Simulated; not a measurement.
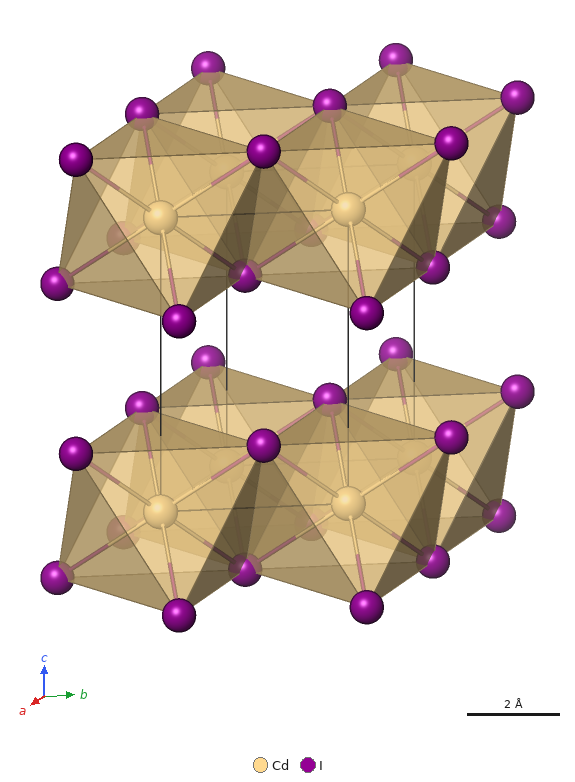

Fig. 1: The structure as given in the input (polyhedral view of the cell of the calculation, seen slightly off an axis; polyhedra are completed across the faces of the cell).

## CdI2: geometry relaxation

System: CdI2 (P-3m1, 3 atoms in the cell).
Method: DFT PBE+D3(BJ), scalar-relativistic, plane waves, PAW, no spin polarisation.

The structure derives from an entry of the Crystallography Open Database.

## The input
```yaml
crystal:
  lattice:
    - [4.1657369299, 0.0, 0.0]
    - [-2.082868465, 3.6076340068, 0.0]
    - [0.0, 0.0, 6.6543260631]
  atoms:
    - { symbol: Cd, position: [0.0, 0.0, 0.0] }
    - { symbol: I, position: [0.3333333333, 0.6666666667, 0.2580974465] }
    - { symbol: I, position: [0.6666666667, 0.3333333333, 0.7419025535] }
basis:
  ecutwfc: 420
kpoints:
  mp_grid: { grid: [9, 9, 4] }
hamiltonian:
  xc: pbe
  dispersion: d3bj
scf:
  occupations: { method: gaussian, width: 0.02 }
output:
  forces: true
  stress: true
  eigenvalues: true
relax:
  adjacent_minimum: "off"
  f_tol: 0.01
  max_steps: 30
  cell: { stress_tol: 0.1, fix: [volume] }
```

Hardware: 1 thread of an x86-64 CPU, shared host.

Launched with:
```bash
dft run input.yaml --threads 1 --pin off --max-ram 2560MiB --backend cpu --events-out ev --progress --plain --runs-dir out
```

## What the program printed
```
Engine: dft, x86_64-unknown-linux-gnu
Pseudopotentials: kind: paw
Pseudopotential: Cd, paw, valence charge 20, recommended cutoff 420 eV (normal), Cd.paw
Pseudopotential: I, paw, valence charge 17, recommended cutoff 420 eV (normal), I.paw
Functional definition: PBE
  parameter kappa = 0.804
  parameter beta = 0.06672455060314922
  exchange = pbe_x(kappa = kappa, mu = beta*pi^2/3)
  correlation = pbe_c(beta = beta)
Crystal: 3 atoms, lattice volume = 100.004 Å³
Basis set: ecut = 420 eV, 1925 PW (Γ), exchange–correlation on 60×60×90 points (8 copies of the dense FFT grid, shifted against one another)
Bands: 33, of which v1, the nominal top of the filled ones, is band 27 counted from 1 (26 counted from 0)
Symmetry: 12 space group operations
Space group: P-3m1 (ITA 164), of the structure as read, at distance tolerance 4.6e-5 Å
k-points: 43 of 324
Non-local potential: Cd, projectors of the file, l = 0: 3, l = 1: 2, l = 2: 2, l = 3: 1
Non-local potential: I, projectors of the file, l = 0: 2, l = 1: 2, l = 2: 2, l = 3: 2
PAW form: soft (Blöchl's): semilocal exchange-correlation on the pseudo side does not see the compensation charge
PAW one-centre angular grid: Cd, 590 points (default); XC on 64 Gauss nodes
PAW one-centre angular grid: I, 590 points (default); XC on 64 Gauss nodes
Initial density: superposition of atomic densities (neutral atoms: chi_scale 0, normalization atom), corrected by the library's trained network
Initial wavefunctions: pseudopotential atomic-orbital guess
Functional: x = pbe(κ = 0.804, μ = 0.2195149727645171), c = pbe(β = 0.06672455060314922)
SCF iter   1: F=—  HF=-23282.960752 eV  |F-HF|=—  |Δ(HF+E_count)|=         —  Δρ=6.12e-4  dr2=3.10e-4  ethr=1.77e-3  ⟨swp⟩=7.9  Hψ=6625  notcnv=0
preconditioner: auto → Resta (q_TF=auto, 2.462 Å⁻¹)  ε∞=3.6  [insulator: Δε(μ)=2.336 eV  Ē_g=11.735 eV  σ=0.020 eV  W_gap=1.00  n_scr=22 (ndim 8)  ℏωp=18.9 eV  f_vac=0.092  D(μ)=0.00/eV (n_scr^D=0)  ε∞_Penn≈3.6]
SCF iter   2: F=—  HF=-23282.960969 eV  |F-HF|=—  |Δ(HF+E_count)|=   2.17e-4  Δρ=4.05e-4  dr2=3.39e-4  ethr=5.74e-7  ⟨swp⟩=3.0  Hψ=3481  notcnv=0  defer=47
SCF iter   3: F=—  HF=-23282.961013 eV  |F-HF|=—  |Δ(HF+E_count)|=   4.34e-5  Δρ=2.56e-4  dr2=9.43e-5  ethr=5.74e-7  ⟨swp⟩=2.0  Hψ=1536  notcnv=0  defer=47
SCF iter   4: F=—  HF=-23282.961105 eV  |F-HF|=—  |Δ(HF+E_count)|=   9.23e-5  Δρ=6.08e-5  dr2=4.54e-6  ethr=1.75e-7  ⟨swp⟩=2.0  Hψ=1933  notcnv=0  defer=47
SCF iter   5: F=—  HF=-23282.961115 eV  |F-HF|=—  |Δ(HF+E_count)|=   9.71e-6  Δρ=3.16e-5  dr2=2.58e-6  ethr=8.41e-9  ⟨swp⟩=2.0  Hψ=1944  notcnv=0  defer=47
SCF iter   6: F=—  HF=-23282.961116 eV  |F-HF|=—  |Δ(HF+E_count)|=   1.11e-6  Δρ=1.24e-5  dr2=2.32e-7  ethr=4.77e-9  ⟨swp⟩=2.0  Hψ=1777  notcnv=0  defer=47
SCF iter   7: F=-23282.961116 eV  HF=-23282.961116 eV  |F-HF|=3.76e-8  |Δ(HF+E_count)|=   6.91e-8  Δρ=4.92e-6  dr2=5.66e-8  ethr=1.85e-10  ⟨swp⟩=10.5  Hψ=6407  notcnv=0
SCF 1 converged in 7 iterations: F = -23282.961116 eV  dr2 = 5.66e-8
  greatest PAW one-centre occupation: 1.000 electrons in one spin orbital (limit 2), on the Cd atom at site 0 (counted from 0), in its partial waves of l = 0
relax step   1: F+E_penalty+E_count = -23282.96111594 eV  Δ(F+E_penalty+E_count) = +0.000e0 eV  max|allowed force component| = 1.687e-1 eV/Å  Δτ_max = 0.0000 Å  P = +1.846 GPa  Ω = 100.004 Å³  fix = [volume]  reactions: volume +1.846 GPa  (7 SCF iters, dr2 threshold 1.00e-7 eV, accepted)
Initial density: handed on by an earlier stage of this run
Initial wavefunctions: those handed on with the density
iter 1 solved again at ethr=2.54e-5 eV; its pass at ethr=3.10e-3 eV (dr2=1.37e-2 eV) is discarded
SCF iter   1: F=—  HF=-23282.965080 eV  |F-HF|=—  |Δ(HF+E_count)|=         —  Δρ=3.25e-3  dr2=1.67e-2  ethr=2.54e-5  ⟨swp⟩=3.0  Hψ=7752  notcnv=0
preconditioner: auto → Resta (q_TF=auto, 2.462 Å⁻¹)  ε∞=3.6  [insulator: Δε(μ)=2.206 eV  Ē_g=11.654 eV  σ=0.020 eV  W_gap=1.00  n_scr=22 (ndim 8)  ℏωp=18.9 eV  f_vac=0.079  D(μ)=0.00/eV (n_scr^D=0)  ε∞_Penn≈3.6]
SCF iter   2: F=—  HF=-23282.960800 eV  |F-HF|=—  |Δ(HF+E_count)|=   4.28e-3  Δρ=1.18e-3  dr2=1.24e-3  ethr=2.54e-5  ⟨swp⟩=3.0  Hψ=2740  notcnv=0
SCF iter   3: F=—  HF=-23282.960567 eV  |F-HF|=—  |Δ(HF+E_count)|=   2.33e-4  Δρ=4.77e-4  dr2=1.41e-4  ethr=2.30e-6  ⟨swp⟩=2.0  Hψ=2329  notcnv=0
SCF iter   4: F=—  HF=-23282.960581 eV  |F-HF|=—  |Δ(HF+E_count)|=   1.32e-5  Δρ=1.00e-4  dr2=1.03e-5  ethr=2.61e-7  ⟨swp⟩=2.0  Hψ=2064  notcnv=0
SCF iter   5: F=—  HF=-23282.960582 eV  |F-HF|=—  |Δ(HF+E_count)|=   1.43e-6  Δρ=3.96e-5  dr2=1.54e-6  ethr=1.91e-8  ⟨swp⟩=2.0  Hψ=2482  notcnv=0
SCF iter   6: F=-23282.960583 eV  HF=-23282.960583 eV  |F-HF|=1.18e-7  |Δ(HF+E_count)|=   9.60e-7  Δρ=1.53e-5  dr2=2.00e-7  ethr=5.56e-10  ⟨swp⟩=7.3  Hψ=6219  notcnv=0
SCF 2 converged in 6 iterations: F = -23282.960583 eV  dr2 = 2.00e-7
relax step   2: F+E_penalty+E_count = -23282.96058312 eV  Δ(F+E_penalty+E_count) = +5.328e-4 eV  max|allowed force component| = 1.892e-1 eV/Å  Δτ_max = 0.0582 Å  P = +0.864 GPa  Ω = 100.004 Å³  fix = [volume]  (6 SCF iters, dr2 threshold 3.00e-7 eV, rejected (line search))
iter 1 solved again at ethr=7.75e-6 eV; its pass at ethr=3.10e-3 eV (dr2=4.19e-3 eV) is discarded
SCF iter   1: F=—  HF=-23282.967440 eV  |F-HF|=—  |Δ(HF+E_count)|=         —  Δρ=1.59e-3  dr2=4.41e-3  ethr=7.75e-6  ⟨swp⟩=2.4  Hψ=6776  notcnv=0
preconditioner: auto → Resta (q_TF=auto, 2.462 Å⁻¹)  ε∞=3.6  [insulator: Δε(μ)=2.288 eV  Ē_g=11.686 eV  σ=0.020 eV  W_gap=1.00  n_scr=22 (ndim 8)  ℏωp=18.9 eV  f_vac=0.087  D(μ)=0.00/eV (n_scr^D=0)  ε∞_Penn≈3.6]
SCF iter   2: F=—  HF=-23282.966319 eV  |F-HF|=—  |Δ(HF+E_count)|=   1.12e-3  Δρ=6.32e-4  dr2=3.86e-4  ethr=7.75e-6  ⟨swp⟩=2.4  Hψ=2536  notcnv=0
SCF iter   3: F=—  HF=-23282.966234 eV  |F-HF|=—  |Δ(HF+E_count)|=   8.47e-5  Δρ=2.47e-4  dr2=3.99e-5  ethr=7.15e-7  ⟨swp⟩=2.1  Hψ=2095  notcnv=0
SCF iter   4: F=—  HF=-23282.966222 eV  |F-HF|=—  |Δ(HF+E_count)|=   1.17e-5  Δρ=4.78e-5  dr2=2.58e-6  ethr=7.39e-8  ⟨swp⟩=2.0  Hψ=1999  notcnv=0
SCF iter   5: F=—  HF=-23282.966223 eV  |F-HF|=—  |Δ(HF+E_count)|=   1.91e-7  Δρ=2.20e-5  dr2=4.62e-7  ethr=4.78e-9  ⟨swp⟩=2.0  Hψ=2503  notcnv=0
SCF iter   6: F=—  HF=-23282.966223 eV  |F-HF|=—  |Δ(HF+E_count)|=   2.37e-7  Δρ=7.41e-6  dr2=4.23e-8  ethr=8.55e-10  ⟨swp⟩=2.0  Hψ=2537  notcnv=0
SCF iter   7: F=—  HF=-23282.966223 eV  |F-HF|=—  |Δ(HF+E_count)|=   4.43e-8  Δρ=1.05e-6  dr2=1.01e-9  ethr=7.83e-11  ⟨swp⟩=2.0  Hψ=2064  notcnv=0
SCF iter   8: F=—  HF=-23282.966223 eV  |F-HF|=—  |Δ(HF+E_count)|=   2.36e-9  Δρ=4.09e-7  dr2=1.87e-10  ethr=1.00e-12  ⟨swp⟩=6.0  Hψ=6338  notcnv=0
SCF iter   9: F=-23282.966223 eV  HF=-23282.966223 eV  |F-HF|=0.00e0  |Δ(HF+E_count)|=  3.86e-10  Δρ=1.29e-7  dr2=2.03e-11  ethr=1.00e-12  ⟨swp⟩=5.0  Hψ=4725  notcnv=0
SCF 3 converged in 9 iterations: F = -23282.966223 eV  dr2 = 2.03e-11
relax step   3: F+E_penalty+E_count = -23282.96622290 eV  Δ(F+E_penalty+E_count) = -5.107e-3 eV  max|allowed force component| = 8.721e-4 eV/Å  Δτ_max = 0.0283 Å  P = +1.346 GPa  Ω = 100.004 Å³  fix = [volume]  reactions: volume +1.346 GPa  (9 SCF iters, accepted)
Initial wavefunctions: pseudopotential atomic-orbital guess (no wavefunctions were taken with the density)
iter 1 solved again at ethr=5.14e-7 eV; its pass at ethr=3.10e-3 eV (dr2=2.77e-4 eV) is discarded
SCF iter   1: F=—  HF=-23282.965900 eV  |F-HF|=—  |Δ(HF+E_count)|=         —  Δρ=1.06e-4  dr2=2.41e-7  ethr=5.14e-7  ⟨swp⟩=3.1  Hψ=10341  notcnv=0
eigensolver tolerance schedule: the retry pair's looser diagonalisation over-reported the residual by 1151.01 of it (diagonalisation noise at 0.24 of the residual, at the tolerance the schedule requests for it); recorded, not acted on — ethr = c·dr2/N_el stays at c = 1.0e-1
preconditioner: auto → Resta (q_TF=auto, 2.462 Å⁻¹)  ε∞=3.6  [insulator: Δε(μ)=2.288 eV  Ē_g=11.691 eV  σ=0.020 eV  W_gap=1.00  n_scr=22 (ndim 8)  ℏωp=18.9 eV  f_vac=0.085  D(μ)=0.00/eV (n_scr^D=0)  ε∞_Penn≈3.6]
SCF iter   2: F=—  HF=-23282.966137 eV  |F-HF|=—  |Δ(HF+E_count)|=   2.37e-4  Δρ=5.35e-5  dr2=6.09e-8  ethr=4.46e-10  ⟨swp⟩=2.2  Hψ=2124  notcnv=0
SCF iter   3: F=—  HF=-23282.966219 eV  |F-HF|=—  |Δ(HF+E_count)|=   8.21e-5  Δρ=8.77e-7  dr2=2.36e-10  ethr=1.13e-10  ⟨swp⟩=2.0  Hψ=1956  notcnv=0
SCF iter   4: F=-23282.966219 eV  HF=-23282.966219 eV  |F-HF|=1.42e-10  |Δ(HF+E_count)|=   1.10e-8  Δρ=1.61e-7  dr2=3.38e-11  ethr=1.00e-12  ⟨swp⟩=6.6  Hψ=6478  notcnv=0
SCF 4 converged in 4 iterations: F = -23282.966219 eV  dr2 = 3.38e-11
relax step   4: F+E_penalty+E_count = -23282.96621883 eV  Δ(F+E_penalty+E_count) = +4.077e-6 eV  max|allowed force component| = 8.732e-4 eV/Å  Δτ_max = 0.0000 Å  P = +1.346 GPa  Ω = 100.004 Å³  fix = [volume]  reactions: volume +1.346 GPa  stress off target by 7.59e-2 GPa on what of the cell is left free  SCF on the basis re-selected at this cell (its energy is not comparable with the rows above)  (4 SCF iters)
```

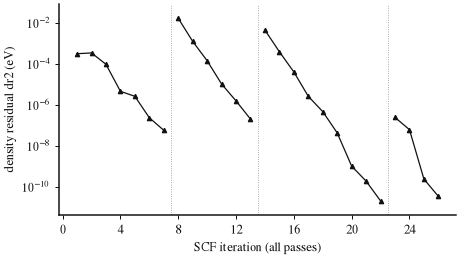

Fig. 2: Convergence of the self-consistent field: density residual dr2 against the SCF iteration. The dotted lines part the SCF passes of the relaxation: geometry steps, rejected trials and re-solves on a re-selected basis. The passes take 7, 6, 9 and 4 iterations.

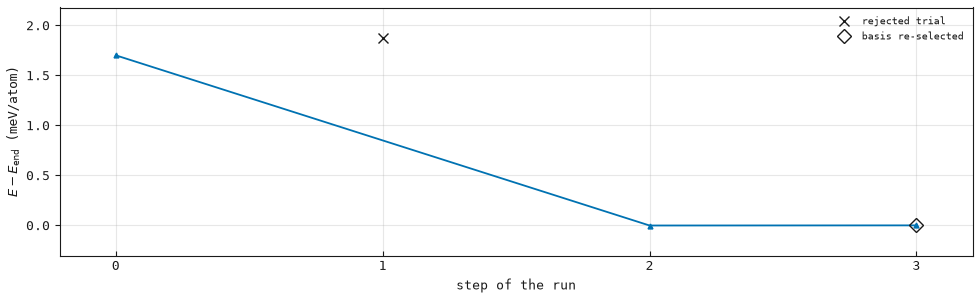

Fig. 3: Progress of the relaxation, step by step (the first geometry is step 0 here and step 1 in the log).

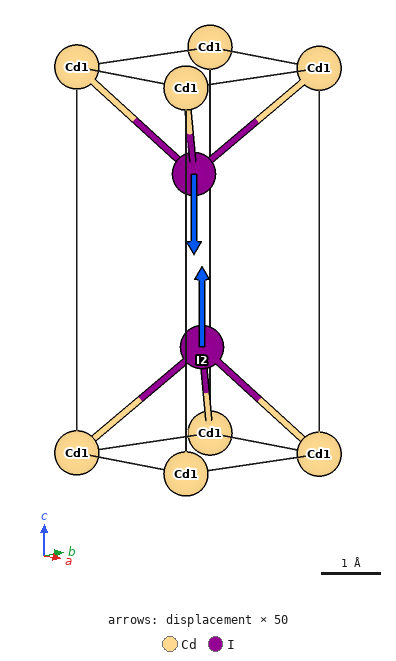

Fig. 4: The starting structure with the displacements (without the part carried along by the change of the cell) as blue arrows, magnified 50 times (ball-and-stick view of the cell of the calculation, seen at an oblique angle). The largest moves relative to the cell, 0.028 Å, are those of I2 and I3. Cd stays in place. The drawn cell changes at constant volume: a = b 4.166 → 4.177 Å (+0.3 %), c 6.654 → 6.618 Å (−0.5 %). Among the contacts that change: Cd1–I2 2.955 → 2.972 Å. The space group stays P-3m1 (No. 164). After 2 geometry steps the energy has fallen by 1.7 meV per atom. Largest force component: 0.17 eV/Å at the start, 0.00087 eV/Å at the end. The pressure goes from 1.85 to 1.35 GPa. The line search rejected the trial step at point 1 (counted from 0) and went back. A last SCF at the same geometry on a re-selected plane-wave basis shifts the energy by +0.0 meV per atom. (Atoms are counted from 1 in the order of the input.)

```
basis re-selected at this cell: Δ(F+E_penalty+E_count) = +4.077e-6 eV, ΔP = -0.000 GPa vs the last step (what re-selecting the basis moved, of the pressure what is left beyond the Pulay correction that the steps carried, after the strain that the cell walked since its last selection, with what the two solves' SCF thresholds leave and, on support functions, any second-order correction that the steps lacked; it is no measure of the basis error at this ecutwfc). This SCF's stress stands 7.59e-2 GPa from its target on what of the cell is left free (relax.cell.stress_tol is 1.00e-1 GPa) and its largest allowed force component is 8.73e-4 eV/Å (relax.f_tol is 1.00e-2 eV/Å): within both
SCF converged after 4 iterations
Free energy (F): -23282.966219 eV
Harris-Foulkes:  -23282.966219 eV  (|F-HF|=1.42e-10)
Internal energy: -23282.966219 eV  (E = F + TS)
E sigma→0 (E₀):  -23282.966219 eV
Fermi energy:    8.395752 eV
--- Per-component energies (eV) ---
  E_band       = -1210.464951
  E_kinetic    = 883.334774
  E_local      = -7892.884144  (includes V_loc(G=0)·N_el)
  E_nonlocal   = -147.388765
  E_hartree    = 3899.640818
  E_xc         = -432.838462
  E_vxc        = -478.800703  (∫ρ·V_xc dr)
  E_paw        = -13716.314710  (= ΣΔE_a)
  E_vpaw       = -1374.008251  (= ΣTr[D̂ρ^β])
  E_aug_tail   = 0.000052  (compensation charges beyond the density's cutoff)
  E_ewald      = -5875.445250
  E_disp       = -1.070532  (pairwise vdW)
  E_smearing   = -0.000000  (= −TS)
  E_closure    = 0.000000  (closes the sum)
  Σ components = -23282.966219   (vs F -23282.966219, Δ=0.00e0)
--- Forces (eV/Å), atoms counted from 1 ---
  atom   1  Cd     0.00000000     0.00000000     0.00000000
  atom   2  I      0.00000000    -0.00000000    -0.00087319
  atom   3  I     -0.00000000     0.00000000     0.00087319
  max |Σ_I F_I| component: 4.63e-18 eV/Å
--- Stress (GPa, compression-positive) ---
        1.383629       0.000000      -0.000000
       -0.000000       1.383629       0.000000
       -0.000000       0.000000       1.269839
  P = ⅓ Tr σ = 1.3457 GPa (13.457 kbar)
--- Band table (eV; the first three rows and the last of 43) ---
  k-point 0: bands = ["-94.3383", "-55.4141", "-55.4141", "-55.4051", "-36.6967", "-36.6967", "-36.6966", "-36.6966", "-36.6910", "-36.6910", "-36.6902", "-36.6902", "-36.6880", "-36.6877", "-5.1605", "-4.3088", "-0.4732", "-0.4732", "-0.3643", "-0.2663", "-0.2663", "3.0903", "6.9134", "6.9134", "6.9857", "6.9857", "7.1296", "9.7311", "11.6710", "13.6493", "13.6493", "15.7726", "16.5496"]
  k-point 1: bands = ["-94.3383", "-55.4141", "-55.4141", "-55.4051", "-36.6967", "-36.6967", "-36.6966", "-36.6966", "-36.6909", "-36.6909", "-36.6903", "-36.6903", "-36.6880", "-36.6878", "-5.0597", "-4.4517", "-0.4729", "-0.4729", "-0.3553", "-0.2664", "-0.2664", "3.4752", "6.2422", "6.7677", "6.7677", "7.1505", "7.1505", "10.4660", "11.7362", "13.4922", "13.4922", "15.1705", "15.9842"]
  k-point 2: bands = ["-94.3383", "-55.4141", "-55.4141", "-55.4051", "-36.6967", "-36.6967", "-36.6966", "-36.6966", "-36.6907", "-36.6907", "-36.6905", "-36.6905", "-36.6879", "-36.6879", "-4.8558", "-4.6965", "-0.4725", "-0.4725", "-0.3471", "-0.2665", "-0.2665", "4.1573", "5.2270", "6.6994", "6.6994", "7.2383", "7.2383", "11.1077", "11.7596", "13.3529", "13.3529", "14.6058", "15.6818"]
  k-point 42: bands = ["-94.3383", "-55.4144", "-55.4144", "-55.4051", "-36.6963", "-36.6962", "-36.6962", "-36.6961", "-36.6909", "-36.6908", "-36.6908", "-36.6905", "-36.6874", "-36.6874", "-4.3048", "-4.3048", "-0.3030", "-0.3030", "-0.2379", "-0.2182", "-0.2182", "3.4501", "4.2637", "4.2637", "4.6128", "6.9843", "6.9843", "10.7556", "12.5420", "12.5420", "14.0910", "15.1552", "16.3669"]
--- Relaxed structure (3 steps of the walk, 2 accepted, 1 SCFs on fresh bases) ---
  F+E_penalty+E_count = -23282.96621883 eV   max|allowed force component| = 8.732e-4 eV/Å   (the final SCF, on the basis selected at the relaxed cell)
  cell:  # Å, volume = 100.0042 Å³
    - [4.177008526631446, 2.8945358594196275e-11, 5.682778497792049e-19]
    - [-2.08850426334079, 3.6173954958725676, -1.136555699563406e-18]
    - [9.077640212369298e-19, -1.572293406049449e-18, 6.618461314658011]
  atoms:
    - { symbol: Cd, position: [2.3017936645949514e-35, 3.447771457437218e-35, 5.795634610449096e-70] }
    - { symbol: I, position: [0.33333333333333337, 0.6666666666666667, 0.26235484278601945] }
    - { symbol: I, position: [0.6666666666666665, 0.3333333333333333, 0.7376451572139807] }
```

## Trajectory as extended XYZ (Å, eV, eV/Å), 4 frames, from step=1 to step=4
```
3
Lattice="4.1657 0.0000 0.0000 -2.0829 3.6076 0.0000 0.0000 0.0000 6.6543" Properties=species:S:1:pos:R:3:forces:R:3 step=1 energy=-23282.96112 pressure_GPa=1.85
Cd    0.0000    0.0000    0.0000    0.0000   0.0000   0.0000
I     0.0000    2.4051    1.7175    0.0000   0.0000   0.1687
I     2.0829    1.2025    4.9369    0.0000   0.0000  -0.1687
3
Lattice="4.1776 0.0000 0.0000 -2.0888 3.6179 0.0000 0.0000 0.0000 6.6166" Properties=species:S:1:pos:R:3:forces:R:3 step=2 energy=-23282.96058 pressure_GPa=0.86 accepted=F
Cd    0.0000    0.0000    0.0000    0.0000   0.0000   0.0000
I     0.0000    2.4119    1.7656    0.0000   0.0000  -0.1892
I     2.0888    1.2060    4.8510    0.0000   0.0000   0.1892
3
Lattice="4.1770 0.0000 0.0000 -2.0885 3.6174 0.0000 0.0000 0.0000 6.6185" Properties=species:S:1:pos:R:3:forces:R:3 step=3 energy=-23282.96622 pressure_GPa=1.35
Cd    0.0000    0.0000    0.0000    0.0000   0.0000   0.0000
I     0.0000    2.4116    1.7364    0.0000   0.0000  -0.0009
I     2.0885    1.2058    4.8821    0.0000   0.0000   0.0009
3
Lattice="4.1770 0.0000 0.0000 -2.0885 3.6174 0.0000 0.0000 0.0000 6.6185" Properties=species:S:1:pos:R:3:forces:R:3 step=4 energy=-23282.96622 pressure_GPa=1.35
Cd    0.0000    0.0000    0.0000    0.0000   0.0000   0.0000
I     0.0000    2.4116    1.7364    0.0000   0.0000  -0.0009
I     2.0885    1.2058    4.8821    0.0000   0.0000   0.0009
```

## Summary

| quantity | value |
| --- | --- |
| outcome | converged |
| space group (tolerance 0.01 Å) | P-3m1 (164) |
| electrons treated | 54 |
| free energy | −23282.9662 eV |
| Fermi energy | 8.396 eV |
| gap on the k-point mesh | 2.29 eV |
| pressure | 1.35 GPa |
| final volume | 100.00 Å³ |
| largest force (length of the vector) at the end | 0.001 eV/Å |
| final cell | a = 4.177 Å, b = 4.177 Å, c = 6.618 Å, α = 90.00°, β = 90.00°, γ = 120.00° |
| wall time | 36 s |
| peak memory | 0.5 GiB |
